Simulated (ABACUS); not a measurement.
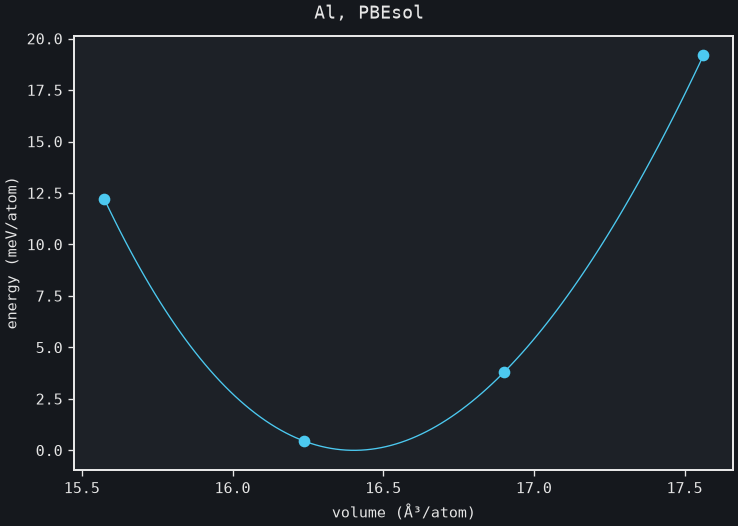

The plot gives the computed energy against volume for Al, space group P-1 (No. 2).

Starting cell:
```cif
data_structure
_symmetry_space_group_name_H-M 'P 1'
_symmetry_Int_Tables_number 1
_cell_length_a 2.8392
_cell_length_b 2.8398
_cell_length_c 2.8689
_cell_angle_alpha 60.191
_cell_angle_beta 62.210
_cell_angle_gamma 59.487
_cell_volume 16.57
loop_
_atom_site_label
_atom_site_type_symbol
_atom_site_fract_x
_atom_site_fract_y
_atom_site_fract_z
_atom_site_occupancy
Al1 Al 0.00000 0.00000 0.00000 1
```

Computed with ABACUS 3.10.1: DFT in plane waves or numerical atomic orbitals with pseudopotentials, no spin polarisation; energies at scaled volumes of the given cell, shape and fractions fixed, counted from the fit's minimum, third-order Birch-Murnaghan fit. Level: PBEsol.

k mesh 8×8×8; occupations Fermi–Dirac; smearing width 0.05 eV; potentials PseudoDojo NC SR 0.4.1 PBE standard; wave cutoff 1361 eV; density cutoff 5442 eV; program settings basis DZP.

This calculation gives: equilibrium volume 16.40 Å³/atom and bulk modulus 85.0 GPa.

Now the level changes from PBEsol to PBEsol with D3(BJ). What happens?

The equilibrium volume falls from 16.40 to 15.81 Å³/atom (−3.6 %) and the bulk modulus rises from 85.0 to 93.4 GPa (+10 %).

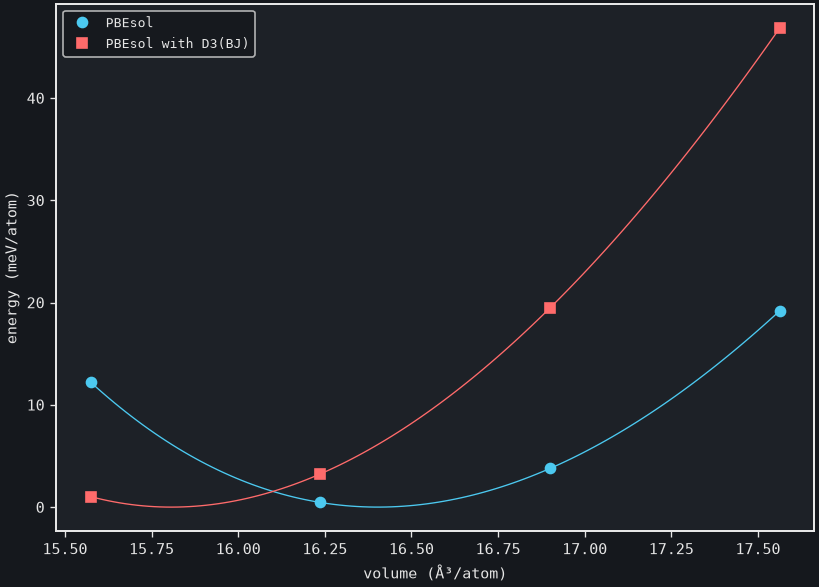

The two results together.

For both, limits of the calculation: coarse k mesh; home made orbitals; the atomic fractions, and in a volume scan the shape, are frozen while scaling, which makes layered, chain and framework solids too stiff.

V0 and the bulk modulus come from third-order Birch–Murnaghan fits.

Wall time of the runs: PBEsol+D3(BJ) equation of state (5 runs), 4.9 to 23 s each; PBEsol equation of state (5 runs), 6 to 25 s each. They ran on 4 MPI ranks of Intel Xeon Platinum 8375C (Ice Lake). Launch command: `OMP_NUM_THREADS=1 mpirun -np 4 abacus > log`. This isn't a like-for-like benchmark. The hosts were shared with other jobs.
